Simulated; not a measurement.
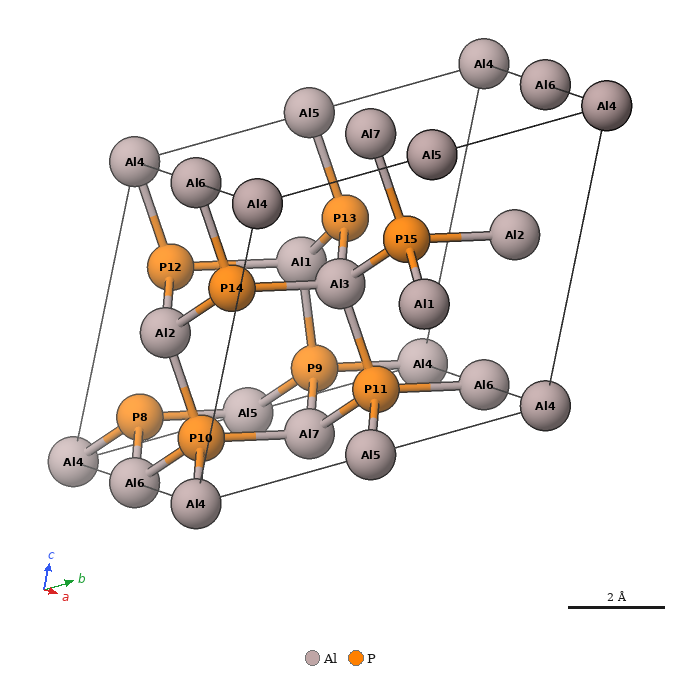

**Figure 1.** The structure as given in the input (ball-and-stick view of the cell of the calculation, seen slightly off an axis; atoms are numbered from 1 in the order of the input). Near neighbours in the crystal (not all of them lie inside the picture): Al has 4 P at 2.01 to 2.80 Å; P has 3 Al at 2.01 to 2.80 Å; P has 4 Al at 2.33 to 2.53 Å.

**What a change does: single-point calculation on Al7P8**

System: Al7P8 (defect cell, 15 atoms in the cell, total charge −3).
Method of run 1: DFT PBE, scalar-relativistic, plane waves, PAW, PAW set soft_1, no spin polarisation.

The structure derives from an entry of the Crystallography Open Database. Text and figures count atoms from 1; the logs count them from 0 in places.

## The input, run 1
```yaml
crystal:
  lattice:
    - [0.0, 5.5065207351, -5.5065207351]
    - [5.5065207351, 5.5065207351, 0.0]
    - [5.5065207351, 0.0, -5.5065207351]
  atoms:
    - { symbol: Al, position: [0.0160515781, 0.5625, 0.4839484219] }
    - { symbol: Al, position: [0.5, 0.0, 0.5] }
    - { symbol: Al, position: [0.5, 0.5, 0.5] }
    - { symbol: Al, position: [0.0, 0.0, 1.0] }
    - { symbol: Al, position: [0.0, 0.5, 1.0] }
    - { symbol: Al, position: [0.5, 0.0, 1.0] }
    - { symbol: Al, position: [0.5, 0.5, 1.0] }
    - { symbol: P, position: [0.125, 0.125, 0.125] }
    - { symbol: P, position: [0.125, 0.625, 0.125] }
    - { symbol: P, position: [0.625, 0.125, 0.125] }
    - { symbol: P, position: [0.625, 0.625, 0.125] }
    - { symbol: P, position: [0.125, 0.125, 0.625] }
    - { symbol: P, position: [0.125, 0.625, 0.625] }
    - { symbol: P, position: [0.625, 0.125, 0.625] }
    - { symbol: P, position: [0.625, 0.625, 0.625] }
total_charge: -3
basis:
  ecutwfc: 420
kpoints:
  mp_grid: { grid: [4, 4, 4] }
hamiltonian:
  xc: pbe
  pseudopotentials: { kind: paw, paw: { folder: soft_1 } }
scf:
  occupations: { method: gaussian, width: 0.05 }
output:
  forces: true
  stress: true
  eigenvalues: true
```

Launched with:
```bash
dft run input.yaml --threads 4 --pin off --max-ram 8192MiB --backend cpu --events-out ev --progress --plain --runs-dir out
```

Hardware: 4 threads of AMD EPYC (Zen 5), 32 GiB of memory available, shared host.

## Output, shortened to warnings, some set-up lines, iterations and results (run 1)
```
Basis set: ecut = 420 eV, 6423 PW (Γ), exchange–correlation on 108×108×108 points (8 copies of the dense FFT grid, shifted against one another)
Symmetry: 1 space group operations
k-points: 36 of 64 (time reversal used)
Initial density: superposition of atomic densities (chi_scale 0.1, normalization cell, long waves kept (reshape's long-wave potential 0.03 eV rms))
[...]
SCF iter   1: F=—  HF=-9798.993632 eV  |F-HF|=—  |Δ(HF+E_count)|=         —  Δρ=3.73e-2  dr2=7.12e0  ethr=3.10e-3  ⟨swp⟩=12.1  Hψ=11295  notcnv=0  defer=13
SCF iter   2: F=—  HF=-9797.510146 eV  |F-HF|=—  |Δ(HF+E_count)|=    1.48e0  Δρ=2.07e-2  dr2=1.85e0  ethr=3.10e-3  ⟨swp⟩=3.3  Hψ=3170  notcnv=0  defer=291
SCF iter   3: F=—  HF=-9797.064321 eV  |F-HF|=—  |Δ(HF+E_count)|=   4.46e-1  Δρ=3.18e-3  dr2=4.79e-2  ethr=2.89e-3  ⟨swp⟩=2.9  Hψ=2517  notcnv=0  defer=291
SCF iter   4: F=—  HF=-9797.067244 eV  |F-HF|=—  |Δ(HF+E_count)|=   2.92e-3  Δρ=7.35e-4  dr2=2.91e-3  ethr=7.49e-5  ⟨swp⟩=4.1  Hψ=3285  notcnv=0  defer=91
SCF iter   5: F=—  HF=-9797.068883 eV  |F-HF|=—  |Δ(HF+E_count)|=   1.64e-3  Δρ=2.41e-4  dr2=3.56e-4  ethr=4.55e-6  ⟨swp⟩=2.0  Hψ=2213  notcnv=0  defer=55
SCF iter   6: F=—  HF=-9797.069106 eV  |F-HF|=—  |Δ(HF+E_count)|=   2.23e-4  Δρ=8.34e-5  dr2=6.61e-5  ethr=5.56e-7  ⟨swp⟩=2.0  Hψ=2437  notcnv=0  defer=55
SCF iter   7: F=—  HF=-9797.069185 eV  |F-HF|=—  |Δ(HF+E_count)|=   7.82e-5  Δρ=3.25e-5  dr2=8.21e-6  ethr=1.03e-7  ⟨swp⟩=2.0  Hψ=2296  notcnv=0  defer=55
SCF iter   8: F=—  HF=-9797.069184 eV  |F-HF|=—  |Δ(HF+E_count)|=   2.16e-7  Δρ=7.44e-6  dr2=3.23e-7  ethr=1.28e-8  ⟨swp⟩=2.0  Hψ=2286  notcnv=0  defer=55
SCF iter   9: F=-9797.069185 eV  HF=-9797.069184 eV  |F-HF|=1.94e-8  |Δ(HF+E_count)|=   1.53e-7  Δρ=2.49e-6  dr2=3.51e-8  ethr=1.56e-10  ⟨swp⟩=17.0  Hψ=8060  notcnv=0
SCF 1 converged in 9 iterations: F = -9797.069185 eV  dr2 = 3.51e-8
SCF converged after 9 iterations
Free energy (F): -9797.069185 eV
Harris-Foulkes:  -9797.069184 eV  (|F-HF|=1.94e-8)
Internal energy: -9797.067209 eV  (E = F + TS)
E sigma→0 (E₀):  -9797.068197 eV
Entropy (-TS):   -0.001975 eV (-0.132 meV/atom)
Fermi energy:    5.758080 eV
--- Per-component energies (eV) ---
  E_band       = 1.370827
  E_kinetic    = 737.889985
  E_local      = -698.400626  (includes V_loc(G=0)·N_el)
  E_nonlocal   = 337.677548
  E_hartree    = 217.366929
  E_xc         = -870.541712
  E_vxc        = -722.166550  (∫ρ·V_xc dr)
  E_paw        = -7754.327383  (= ΣΔE_a)
  E_vpaw       = -88.364642  (= ΣTr[D̂ρ^β])
  E_aug_tail   = -0.000017  (compensation charges beyond the density's cutoff)
  E_ewald      = -1766.731932
  E_smearing   = -0.001975  (= −TS)
  E_closure    = -0.000000  (closes the sum)
  E_deformation_potential = -33.149364  (in the stress; not in F)
  Σ components = -9797.069185   (vs F -9797.069185, Δ=0.00e0)
--- Forces (eV/Å), atoms counted from 1 ---
  atom   1  Al    -2.96999548    -4.12427186     1.80174671
  atom   2  Al     1.67200863    -0.44802772     0.15233770
  atom   3  Al    -0.16939645    -1.23848859    -0.32560787
  atom   4  Al    -0.32255596     1.77505229     0.27200082
  atom   5  Al    -1.32665943    -0.34691962    -0.20824625
  atom   6  Al     0.06058242     0.11587669     1.56483988
  atom   7  Al    -0.15656096     0.05902736     0.11129569
  atom   8  P      0.48488870    -0.29127508    -0.35820790
  atom   9  P      0.00895100     0.26230457     0.12284835
  atom  10  P     -0.03326945    -0.06055909    -0.07252491
  atom  11  P      0.06873223     0.06561260    -0.04490685
  atom  12  P      0.10752124     0.26903588     0.51821374
  atom  13  P      3.08157141     2.86043561    -2.86024087
  atom  14  P     -0.28616428     0.45732879    -0.36126530
  atom  15  P     -0.21964532     0.64487828    -0.31229444
  max |Σ_I F_I| component: 1.15e-5 eV/Å
--- Stress (GPa, compression-positive) ---
       -3.042964       0.864183      -2.076708
        0.864191      -3.854461      -1.559159
       -2.076721      -1.559154      -2.150448
  P = ⅓ Tr σ = -3.0160 GPa (-30.160 kbar)
```

The input of run 2 differs as follows (lines with − go, lines with + come):
```diff
-    - { symbol: Al, position: [0.0160515781, 0.5625, 0.4839484219] }
+    - { symbol: Al, position: [0.0481547343, 0.5625, 0.4518452657] }
-basis:
-  ecutwfc: 420
+  algorithm: direct_min
```

Predict how the results change.

With the same functional and potentials, run 2 lies 29.2 meV per atom higher (other lines of the input change too). The largest force goes from 5.392 to 4.782 eV/Å. On the same kind of shared host run 2 took about 4.5 times as long.

## Output, shortened to warnings, some set-up lines, iterations and results (run 2)
```
Basis set: ecut = 420 eV, 6423 PW (Γ), exchange–correlation on 108×108×108 points (8 copies of the dense FFT grid, shifted against one another)
Symmetry: 1 space group operations
k-points: 36 of 64 (time reversal used)
Initial density: superposition of atomic densities (chi_scale 0.1, normalization cell, long waves kept (reshape's long-wave potential 0.03 eV rms))
[...]
SCF iter   1: F=—  HF=-9798.573155 eV  |F-HF|=—  |Δ(HF+E_count)|=         —  Δρ=3.72e-2  dr2=7.15e0  ethr=1.11e-2  ⟨swp⟩=3.3  Hψ=9954  notcnv=0
SCF iter   2: F=—  HF=-9796.906536 eV  |F-HF|=—  |Δ(HF+E_count)|=    1.67e0  Δρ=1.18e-2  dr2=1.17e0  ethr=1.11e-2  ⟨swp⟩=6.0  Hψ=4998  notcnv=0  defer=26
SCF iter   3: F=—  HF=-9796.661734 eV  |F-HF|=—  |Δ(HF+E_count)|=   2.45e-1  Δρ=3.13e-3  dr2=1.20e-1  ethr=1.60e-4  ⟨swp⟩=5.7  Hψ=8325  notcnv=0  defer=95
SCF iter   4: F=—  HF=-9796.633243 eV  |F-HF|=—  |Δ(HF+E_count)|=   2.85e-2  Δρ=8.35e-4  dr2=6.79e-3  ethr=9.78e-5  ⟨swp⟩=5.7  Hψ=4476  notcnv=0  defer=33
SCF iter   5: F=—  HF=-9796.631349 eV  |F-HF|=—  |Δ(HF+E_count)|=   1.89e-3  Δρ=1.75e-4  dr2=3.65e-4  ethr=5.53e-6  ⟨swp⟩=3.3  Hψ=3281  notcnv=0  defer=10
SCF iter   6: F=—  HF=-9796.631287 eV  |F-HF|=—  |Δ(HF+E_count)|=   6.22e-5  Δρ=6.84e-5  dr2=5.70e-5  ethr=2.98e-7  ⟨swp⟩=4.1  Hψ=3867  notcnv=0  defer=6
SCF iter   7: F=—  HF=-9796.631273 eV  |F-HF|=—  |Δ(HF+E_count)|=   1.35e-5  Δρ=2.33e-5  dr2=7.10e-6  ethr=4.65e-8  ⟨swp⟩=3.3  Hψ=3647  notcnv=0  defer=3
SCF iter   8: F=—  HF=-9796.631272 eV  |F-HF|=—  |Δ(HF+E_count)|=   1.77e-6  Δρ=7.07e-6  dr2=6.75e-7  ethr=5.79e-9  ⟨swp⟩=3.1  Hψ=3260  notcnv=0  defer=2
SCF iter   9: F=—  HF=-9796.631272 eV  |F-HF|=—  |Δ(HF+E_count)|=   1.35e-7  Δρ=2.08e-6  dr2=5.52e-8  ethr=5.50e-10  ⟨swp⟩=3.8  Hψ=3511  notcnv=0  defer=2
SCF iter  10: F=-9796.631271 eV  HF=-9796.631271 eV  |F-HF|=9.99e-9  |Δ(HF+E_count)|=   1.01e-8  Δρ=9.27e-7  dr2=1.16e-8  ethr=4.50e-11  ⟨swp⟩=4.1  Hψ=3829  notcnv=0  defer=2
SCF 1 converged in 10 iterations: F = -9796.631271 eV  dr2 = 1.16e-8
  Residual-converged pass: ⟨swp⟩=3.1  Hψ=3358  notcnv=0  max |occ|·‖R‖ = 6.4e-6 eV (tolerance 6.7e-6 eV)  dr2=1.18e-8  dr2_onsite=9.70e-11  max |Δocc| = 2.3e-11
SCF converged after 10 iterations
Stability not checked: this state was not tested for a lower state beside it, because a direct minimisation reached the state, and no test of it is asked (direct_minimisation; see scf.lower_state_search)
Free energy (F): -9796.631271 eV
Harris-Foulkes:  -9796.631271 eV  (|F-HF|=9.99e-9)
Internal energy: -9796.628884 eV  (E = F + TS)
E sigma→0 (E₀):  -9796.630078 eV
Entropy (-TS):   -0.002387 eV (-0.159 meV/atom)
Fermi energy:    5.718643 eV
--- Per-component energies (eV) ---
  E_band       = 0.885316
  E_kinetic    = 738.330444
  E_local      = -701.050523  (includes V_loc(G=0)·N_el)
  E_nonlocal   = 338.032268
  E_hartree    = 218.127840
  E_xc         = -870.595654
  E_vxc        = -722.222527  (∫ρ·V_xc dr)
  E_paw        = -7754.433424  (= ΣΔE_a)
  E_vpaw       = -88.460732  (= ΣTr[D̂ρ^β])
  E_aug_tail   = -0.000018  (compensation charges beyond the density's cutoff)
  E_ewald      = -1765.039816
  E_smearing   = -0.002387  (= −TS)
  E_closure    = 0.000000  (closes the sum)
  E_deformation_potential = -33.149364  (in the stress; not in F)
  Σ components = -9796.631271   (vs F -9796.631271, Δ=0.00e0)
--- Forces (eV/Å), atoms counted from 1 ---
  atom   1  Al    -0.75430130    -4.72171379    -0.02646071
  atom   2  Al     1.53695186    -0.56902430     0.03071742
  atom   3  Al     0.02792207    -1.15547802    -0.41404886
  atom   4  Al    -0.19931403     1.84708430     0.38240766
  atom   5  Al    -1.41464593    -0.48245268    -0.06993647
  atom   6  Al     0.00617258     0.16035011     1.54756398
  atom   7  Al    -0.36122886     0.27436632     0.13708991
  atom   8  P      0.49491913    -0.29362620    -0.36754453
  atom   9  P     -1.40770225     1.05577570     1.39646920
  atom  10  P     -0.01017426    -0.09086511    -0.07679474
  atom  11  P      0.07398664     0.05168629    -0.04471560
  atom  12  P     -0.04260751     0.41061001     0.51592534
  atom  13  P      2.76094260     2.29529166    -2.25990878
  atom  14  P     -0.27834519     0.42157109    -0.36980056
  atom  15  P     -0.43257729     0.79642999    -0.38096694
  max |Σ_I F_I| component: 5.38e-6 eV/Å
--- Stress (GPa, compression-positive) ---
       -1.982713       0.258929      -2.562298
        0.258946      -4.321545      -0.833273
       -2.562299      -0.833255      -1.717445
  P = ⅓ Tr σ = -2.6739 GPa (-26.739 kbar)
```

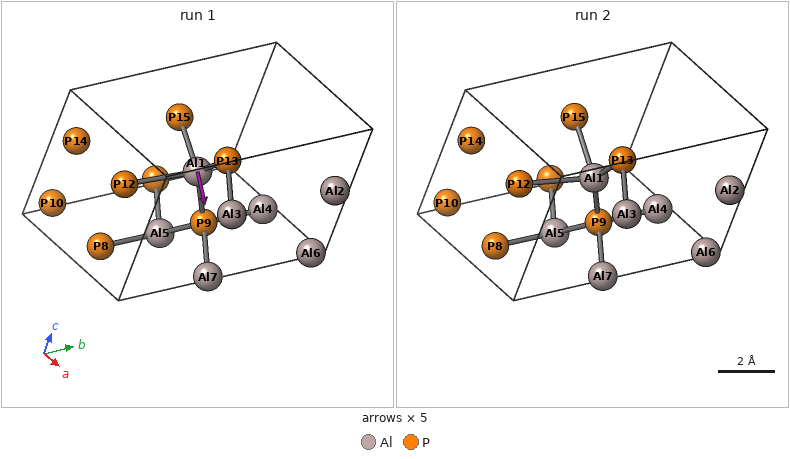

**Figure 2.** The two input geometries at one scale (ball-and-stick view of the cell of the calculation (origin shifted), seen at an oblique angle). The pink arrows on the first give the shifts of the atoms relative to the cell, magnified 5 times. The largest move is that of an Al atom, 0.25 Å. P stays in place. The cell doesn't change. Among the contacts that change: Al–P 2.535 → 2.743 Å, Al–P 2.335 → 2.145 Å, Al–P 2.011 → 2.042 Å, Al–P 2.799 → 2.821 Å.

## The two runs side by side

```csv
quantity,run 1,run 2
outcome,converged,converged
free energy per atom (eV),−653.1379,−653.1088
gap on the mesh (eV),0.00,0.00
largest force (eV/Å),5.392,4.782
SCF iterations,9,–
irreducible k-points,36,36
plane waves at Γ,6423,6423
wall time (shared host),3.6 s,17 s
```
